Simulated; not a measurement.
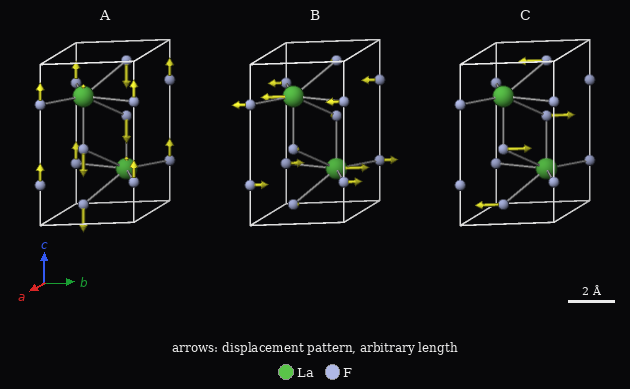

Modes of a crystal of LaF₃, space group P6₃/mmc (No. 194), at the zone centre (one member of each degenerate set). The yellow arrows give the relative displacements of the atoms. The picture is a ball-and-stick view of the cell of the calculation, seen slightly off an axis.

The calculation used DFT PBE, scalar-relativistic, plane waves, PAW.

Frequencies are those without the non-analytic (LO–TO) term.

### Give the symmetry species and the selection rules of each.

A is A₂u, infrared-active by symmetry (216 cm⁻¹). B is E₂g, Raman-active by symmetry (59 cm⁻¹). C is E₂u, silent by symmetry (neither infrared- nor Raman-active) (126 cm⁻¹). The crystal has a centre of inversion, so no mode is both.

Run time: a run of the PBE phonon calculation behind this needed 4.6 min of wall time on one thread of Intel Xeon 6975P-C (Granite Rapids), with a peak memory of 1.2 GiB. The host was shared with other jobs. The program was a development build.
